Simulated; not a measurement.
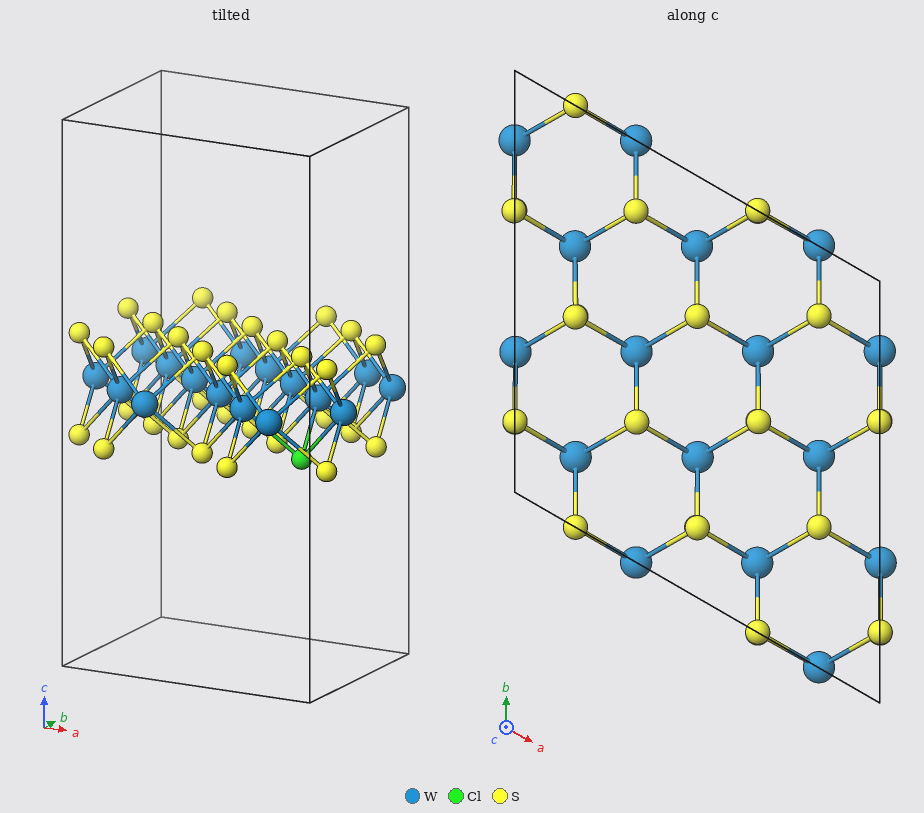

The crystal in a ball-and-stick representation, seen slightly off an axis and along the c axis. Lines trace the edges of the simulation cell.

Notes on the structure:

It has the composition W$_{12}$S$_{23}$Cl. Cell content 12 W, 23 S, 1 Cl; Z = 1. Cl is linked to three W in a trigonal pyramidal arrangement. S bonds to three W in a trigonal pyramidal arrangement. W takes three kinds of site: three a cell with five S and one Cl in a trigonal prismatic arrangement; six a cell with six S in a trigonal prismatic arrangement; three a cell with six S in a trigonal prismatic arrangement. Not all metal-metal contacts are counted. The bonds build W12S23Cl layers parallel to (001).

The structure was taken from a structure listed in the Materials Project, repeated into a supercell with a point defect put in. The atoms were relaxed in a fixed cell with DFT PBE+D3(BJ), scalar-relativistic, plane waves, PAW.

Time and hardware: the PBE+D3(BJ) relaxation behind this (36 atoms in its input) needed 5 min of wall time on 4 threads of Intel Xeon Platinum 8259CL (Skylake/Cascade Lake), with a peak memory of 6.8 GiB. The host was shared, and the program was a development build.
